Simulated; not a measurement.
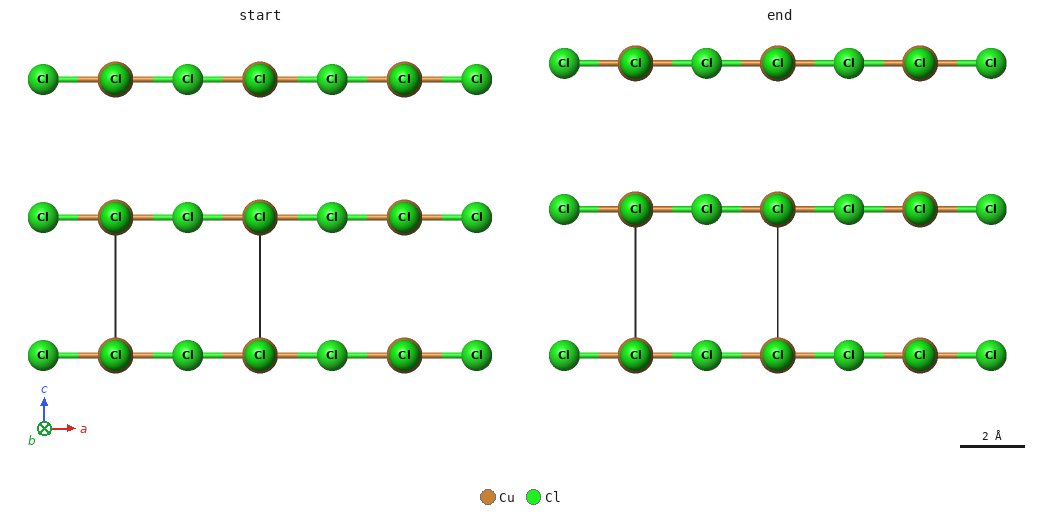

The structure of solid CuCl$_{2}$ (set up in P4/mmm) before (left) and after (right) a relaxation, at one scale.

A ball-and-stick model of the cell of the calculation, repeated 2 × 1 × 2 with one cell outlined, seen along the b axis.

The run lets cell and atoms move.

Theory: Kohn-Sham DFT of a periodic cell, PBEsol, built-in PAW.

Input
```yaml
crystal:
  lattice:
    - [4.520648, 0.0, 0.0]
    - [0.0, 4.520648, 0.0]
    - [0.0, 0.0, 4.317712]
  atoms:
    - { symbol: Cu, position: [0.0, 0.0, 0.0] }
    - { symbol: Cl, position: [0.0, 0.5, 0.0] }
    - { symbol: Cl, position: [0.5, 0.0, 0.0] }
hamiltonian:
  xc: pbesol
  pseudopotentials: { kind: paw }
kpoints:
  mp_grid: { grid: [6, 6, 6] }
scf:
  occupations: { method: fermi_dirac, width: 0.05 }
output:
  forces: true
  stress: true
  eigenvalues: true
relax:
  f_tol: 0.01
  max_steps: 40
  cell: { stress_tol: 0.05 }
```

Run as
```bash
dft run input.yaml --threads 2 --pin off --max-ram 5632MiB --backend cpu --events-out ev --progress --plain --runs-dir out
```

**What changed between the two?**

After 8 accepted moves (9 points after the start) the energy has fallen by 22.5 meV per cell of the calculation. All forces vanish by symmetry, so only the cell relaxes. Pressure: −1.63 GPa at the start and 0.01 GPa at the end. At 1 point the geometry stayed and the basis and grid were re-selected for the new cell (energy shift of 0.3 meV per cell of the calculation at most each time). The atoms keep their places relative to the cell (all moves are under 0.005 Å). Cell: a = b 4.521 → 4.452 Å (−1.5 %), c 4.318 → 4.570 Å (+5.8 %). Volume +2.7 %. Among the contacts that change: Cl–Cu 2.260 → 2.226 Å. The space group stays P4/mmm (No. 123).

Limits of the set-up: an element that often carries a moment was run without spin polarisation; an odd number of electrons was run without spin polarisation, which fails if the electron would localise; without a dispersion correction the spacing of layers or molecules that only dispersion holds together is unreliable.

The PBEsol cell relaxation behind this (3 atoms in its input) took 46 s (wall time) on 2 threads of Intel Xeon at 2.5 GHz (Skylake/Cascade Lake), with a peak memory of 0.43 GiB. The host was shared, and the program was a development build.
